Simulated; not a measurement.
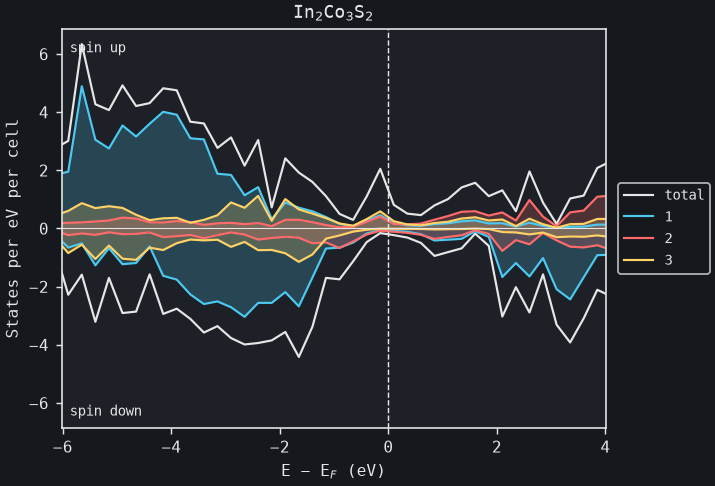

Density of states. Energies are counted from the Fermi level. The partial curves are projected on Löwdin-orthogonalised atomic shells. Spin-down states are drawn negative.

The material is In$_{2}$Co$_{3}$S$_{2}$, space group R-3m, 7 atoms in the cell, a database entry, rescaled, cell charge −1 e; a = 5.54 Å, b = 5.54 Å, c = 5.54 Å, α = 57.89°, β = 57.89°, γ = 57.89°.

Computed with an electronic-structure code: DFT with r2SCAN, PAW plane waves, Ueff = 4.9 eV on Co d, spin-polarised, 5×5×5 k mesh, 500 eV cutoff, Fermi-Dirac smearing of 0.1 eV.

The numbered curves are projections. Which is which? The candidates: Co 3d, In 5p, S 3p.

1 is Co 3d; 2 is In 5p; 3 is S 3p.

Metal or insulator, and how many states lie at the Fermi level?

It is a metal. The density of states at the Fermi level isn't well fixed here: it changes fast, and within 0.3 eV it runs from 0.87 to 2.2 per eV and cell.

The cell carries a charge of -1 e on a uniform background.

The run behind this (7 atoms in its input) took 7.3 min (wall time) on one thread (processor not recorded). The program was a development build.
